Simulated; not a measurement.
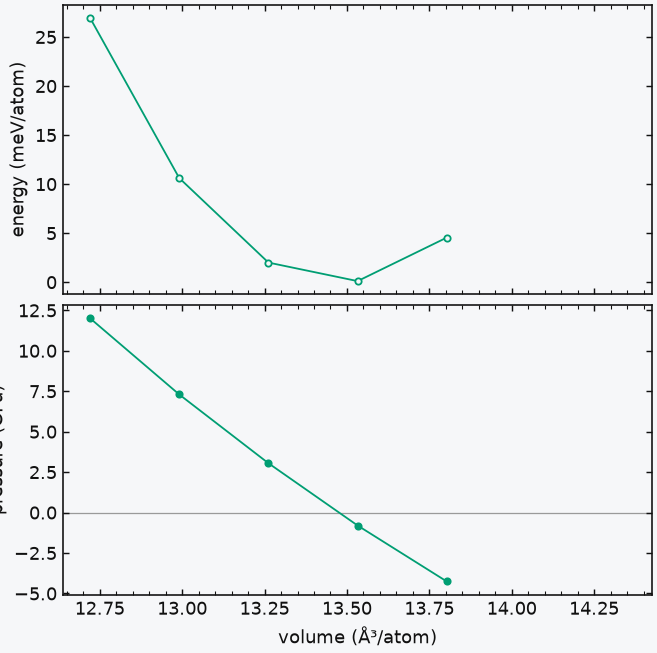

The figure shows the energy and pressure against volume for LuN, space group Fm-3m (No. 225).

The given structure:
```
CELL_PARAMETERS angstrom
0.00000 2.38300 2.38300
2.38300 0.00000 2.38300
2.38300 2.38300 0.00000
ATOMIC_POSITIONS crystal
Lu 0.00000 0.00000 0.00000
N 0.50000 0.50000 0.50000
```

Computed with an electronic-structure code: plane-wave DFT, no spin polarisation; energies at scaled volumes of the given cell, shape and fractions fixed, counted from the fit's minimum, third-order Birch-Murnaghan fit. Level: PBE0.

- k mesh: 6×6×6
- occupations: Fermi–Dirac
- smearing width: 0.05 eV
- potentials: built-in PAW
- wave cutoff: 420 eV
- density cutoff: 1680 eV

The points at volume 14.07 Å³/atom and 14.34 Å³/atom are left out of the plot. What values does the calculation give there?

```csv
volume (Å³/atom),energy (meV/atom),pressure (GPa)
14.07,14.32,-7.38
14.34,29.23,-10.20
```

A run of the PBE0 equation of state behind this (2 atoms in its input) took 2.5 min of wall time on 2 threads of Arm Neoverse V1. The host was shared, and the program was a development build.
